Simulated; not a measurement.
**IrO₂: single-point calculation**

IrO₂ (P4₂/mnm, 6 atoms in the cell), set up with DFT, r2SCAN, plane waves, PAW.

The structure derives from an entry of the Crystallography Open Database.

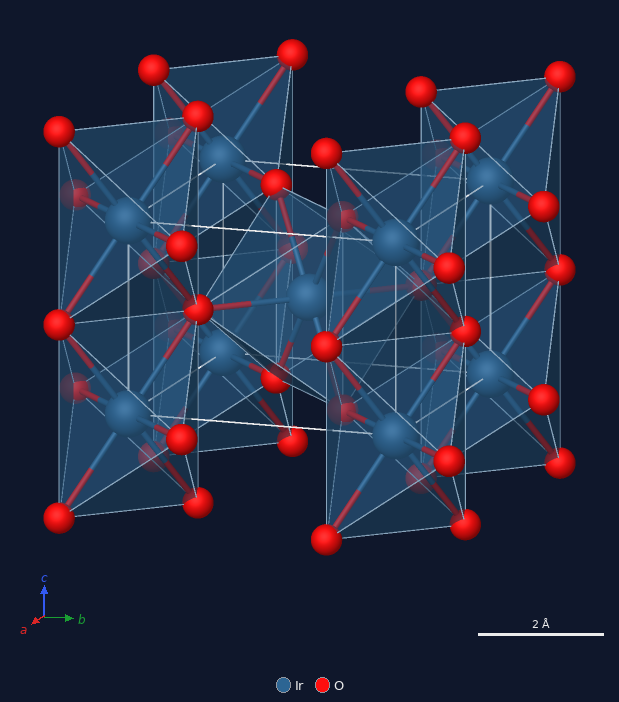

Figure 1. The input geometry (polyhedral view of the cell of the calculation, seen slightly off an axis; polyhedra are completed across the faces of the cell).

### Input file
```yaml
crystal:
  lattice:
    - [4.5419265331, 0.0, 0.0]
    - [0.0, 4.5419265331, 0.0]
    - [0.0, 0.0, 3.1784804235]
  atoms:
    - { symbol: Ir, position: [0.0, 0.0, 0.0] }
    - { symbol: Ir, position: [0.5, 0.5, 0.5] }
    - { symbol: O, position: [0.3083280482, 0.3083280482, 0.0] }
    - { symbol: O, position: [0.1916719518, 0.8083280482, 0.5] }
    - { symbol: O, position: [0.6916719518, 0.6916719518, 0.0] }
    - { symbol: O, position: [0.8083280482, 0.1916719518, 0.5] }
basis:
  ecutwfc: "30 meV"
kpoints:
  mp_grid: { grid: [8, 8, 12] }
hamiltonian:
  xc: r2scan
scf:
  occupations: { method: gaussian, width: 0.1 }
  max_iter: 100
output:
  forces: true
  eigenvalues: true
  stress: true
```

Machine: 2 threads of Arm Neoverse V1, 112 GiB of memory available, shared host.

Run as:
```bash
dft run input.yaml --threads 2 --pin off --max-ram 5120MiB --backend cpu --events-out ev --progress --plain --runs-dir out
```

### What the program printed
```
Error: inconsistent input (basis.ecutwfc, kpoints): the smallest per-k basis holds n_pw = 0 plane waves (k-point 1, counted from 0 among those solved) but the deck needs at least 30 band(s) per channel, and no run solves more bands than the smallest per-k basis has plane waves; raise basis.ecutwfc until the smallest per-k basis, which caps the automatic band count, holds at least 30 plane waves
```

### Outcome

```json
{"quantity": "outcome", "value": "refused by the program"}
{"quantity": "space group (tolerance 0.01 Å)", "value": "P4₂/mnm (136)"}
```

A setting was made wrong on purpose: a cutoff in the wrong unit (`basis.ecutwfc`). The program refused the input: “inconsistent input (basis.ecutwfc, kpoints): the smallest per-k basis holds n_pw = 0 plane waves (k-point 1, counted from 0 among those solved) but the deck needs at least 30 band(s) per channel, and no run solves more bands than the smallest per-k basis has plane waves …”

The run behind this (6 atoms in its input) lasted 0.15 s of wall time on 2 threads of Arm Neoverse V1. The machine was shared, and the program was a development build.
